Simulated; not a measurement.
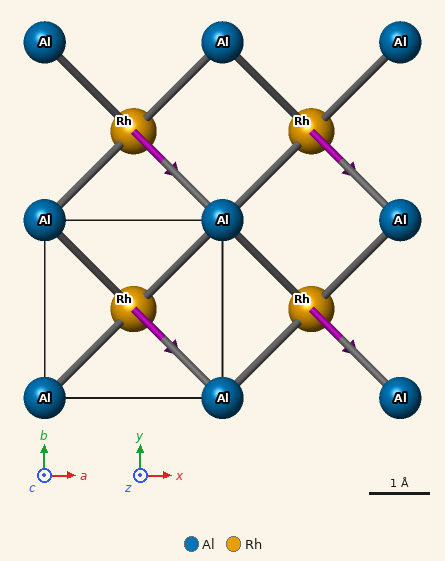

A scan of a crystal of AlRh (Pm-3m): the whole Rh sublattice is shifted rigidly, along Cartesian [1 -1 0], all else fixed. The picture shows the reference cell. The purple arrows give the direction of positive displacement. The picture is a ball-and-stick view of the cell of the calculation, repeated 2 × 2 × 2 with one cell outlined, seen along the c axis.

Theory: DFT PBEsol, scalar-relativistic, plane waves, PAW. Settings: plane-wave cutoff 420 eV; k-point mesh 16 × 16 × 16; occupations gaussian; smearing width 0.15 eV; no spin polarisation. Energies (free energies at the smearing named) are counted from the cell as listed in its source, which wasn't relaxed.

```
Al Rh
1.0
     2.97732    0.00000    0.00000
     0.00000    2.97732    0.00000
     0.00000    0.00000    2.97732
Al Rh
1 1
Direct
  0.00000 0.00000 0.00000
  0.50000 0.50000 0.50000
```

Question: What energies does the calculation give (the displacement: −0.200, −0.150, −0.100, −0.050, 0.000, 0.050, 0.100, 0.150, 0.175, 0.200 Å)?

Answer:
| displacement (Å) | energy change (meV/cell) |
| --- | --- |
| −0.200 | 132.8 |
| −0.150 | 73.5 |
| −0.100 | 32.3 |
| −0.050 | 8.0 |
| 0.000 | 0.0 |
| 0.050 | 8.0 |
| 0.100 | 32.3 |
| 0.150 | 73.5 |
| 0.175 | 100.8 |
| 0.200 | 132.8 |

Points that are alike by symmetry were computed once.

Of the computed points the lowest is at the displacement 0.00 Å, 0.0 meV/cell. A fit over the points gives a curvature at zero of about 6.5 eV/Å² per cell. The well is symmetric. At the highest point the shortest interatomic distance is 2.42 Å, against 2.58 Å in the reference. The distortion takes the space group from Pm-3m to Amm2.

As a plot (hollow markers are points alike by symmetry):

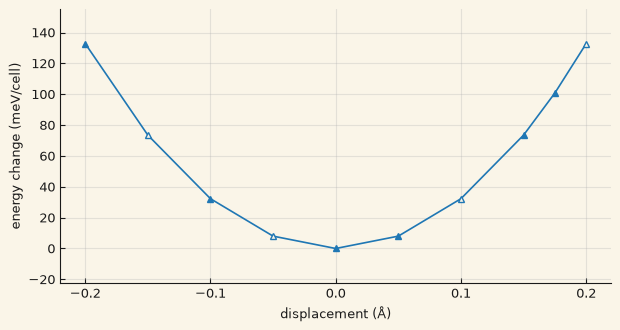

Cost: 6 of the runs behind this (PBEsol single point; inputs of 2 atoms) took 3.3 to 20 s of wall time each (median 20 s), on one thread (processor not recorded). Launch command: `dft run input.yaml --threads 1 --pin off --max-ram 1228MiB --backend cpu --events-out ev --progress --plain --runs-dir out`. The program was a development build.
